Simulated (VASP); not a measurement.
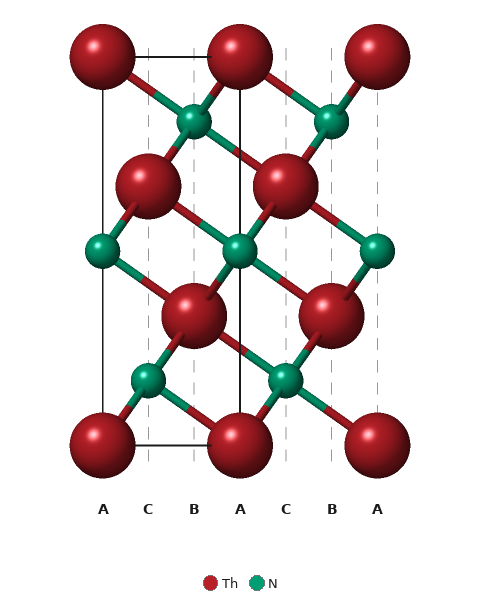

The picture looks along a close-packed row of the hexagonal mesh; [111] points upwards. The dashed lines mark the three columns A (0, 0), B (1/3, 2/3) and C (2/3, 1/3). The box is the hexagonal cell of the face-centred cubic lattice. The sequence starts with the first layer at or above the cell's origin.

ThN. Coordinates: an entry of the Crystallography Open Database, as set up for an electronic-structure calculation.

Give the sequence of layers in one repeat, with element and column.

Th(A) – N(C) – Th(B) – N(A) – Th(C) – N(B) (six layers in 8.91 Å).

How are the N layers alone stacked?

N layers alone: CAB, the cubic close-packed type.

Which positions between or in the N layers do the other atoms fill?

Th: three octahedral sites (per hexagonal cell).

Heights of the layers:

| layer | atoms (column) | height (Å) | to next (Å) |
| --- | --- | --- | --- |
| 1 | Th(A) | 0.00 | 1.49 |
| 2 | N(C) | 1.49 | 1.48 |
| 3 | Th(B) | 2.97 | 1.49 |
| 4 | N(A) | 4.45 | 1.49 |
| 5 | Th(C) | 5.94 | 1.48 |
| 6 | N(B) | 7.42 | 1.49 |

Run time: the PBE single point behind this (2 atoms in its input) took 18 s (wall time) on one MPI rank of Intel Xeon Platinum 8559C (Emerald Rapids). Command: `mpirun -np 1 vasp_std > vasp.out`. The host was shared, so the time is rough.
